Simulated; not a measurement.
The input:

```yaml
crystal:
  lattice:
    - [2.079952695, -5.991296865, 0.0]
    - [2.079952695, 5.991296865, 0.0]
    - [0.0, 0.0, 4.27932094]
  atoms:
    - { symbol: Pb, position: [0.13056335, 0.86943665, 0.25] }
    - { symbol: Pb, position: [0.86943665, 0.13056335, 0.75] }
    - { symbol: S, position: [0.35479709, 0.64520291, 0.25] }
    - { symbol: S, position: [0.64520291, 0.35479709, 0.75] }
hamiltonian:
  xc: pbe
  pseudopotentials: { kind: paw_fr }
magnetization:
  noncollinear: true
  spin_orbit: true
kpoints:
  mp_grid: { grid: [7, 7, 6] }
  band_path:
    path:
      - [[0.0, 0.0, 0.0], [0.2801304242, 0.2801304242, 0.0], [0.0, 0.5, 0.0], [0.0, 0.5, 0.5], [0.2801304242, 0.2801304242, 0.5], [0.0, 0.0, 0.5], [0.0, 0.0, 0.0], [-0.5, 0.5, 0.0], [-0.2801304242, 0.7198695758, 0.0], [-0.2801304242, 0.7198695758, 0.5], [-0.5, 0.5, 0.5], [-0.5, 0.5, 0.0]]
      - [[0.0, 0.0, 0.5], [-0.5, 0.5, 0.5]]
    npoints: 14
scf:
  occupations: { method: fermi_dirac, width: 0.05 }
  n_extra_bands: 10
output:
  forces: true
  stress: true
  eigenvalues: true
  fatbands: true
  write_density: true
  write_potential: true
  elf: true
  volumetric_format: npy
```

System: PbS, space group Cmcm, 4 atoms in the primitive cell.

PBE, built-in PAW, spin-orbit coupling, no magnetisation, 7×7×6 k mesh, 420 eV cutoff, Fermi-Dirac smearing of 0.05 eV.

Predict the main features of the band structure and density of states. The path is Γ–X–S–R–A–Z–Γ–Y–X1–A1–T–Y|Z–T.

The material is gapped. The gap along this path is 0.84 eV and direct: both edges lie between T and Y. The direct gaps are 1.22 eV at X, 1.58 eV at Z and 1.98 eV at T.

LDA, GGA and most meta-GGA functionals understate gaps. The usual form of PbS is rocksalt. In reduced coordinates of the cell that was run, X is (0.28, 0.28, 0), S is (0, 0.5, 0), R is (0, 0.5, 0.5), A is (0.28, 0.28, 0.5), Z is (0, 0, 0.5), Y is (−0.5, 0.5, 0), X1 is (−0.28, 0.72, 0), A1 is (−0.28, 0.72, 0.5) and T is (−0.5, 0.5, 0.5).

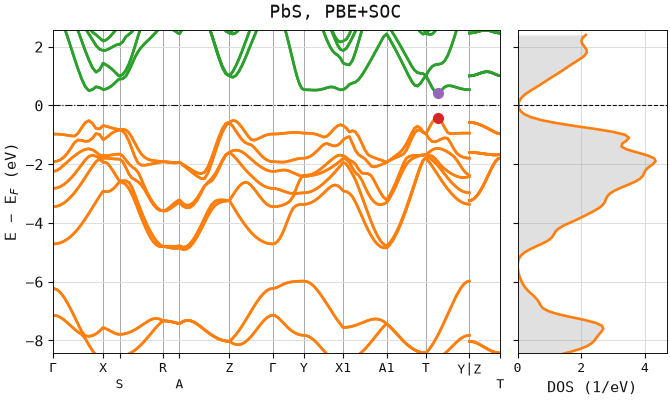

Band structure and density of states. Energies are counted from the Fermi level. The DOS curve is built from the levels of the k mesh with Gaussians 0.55 eV wide, which also blur the band edges; ripples of that width can come from the mesh.

Cost: the PBE band structure with spin-orbit coupling behind this (4 atoms in its input) needed 2.6 min of wall time on 2 threads of Arm Neoverse V1, with a peak memory of 1.3 GiB. Launch command: `dft run input.yaml --threads 2 --pin off --max-ram 5120MiB --backend cpu --events-out ev --progress --plain --runs-dir out`. The host was shared with other jobs. The program was a development build.
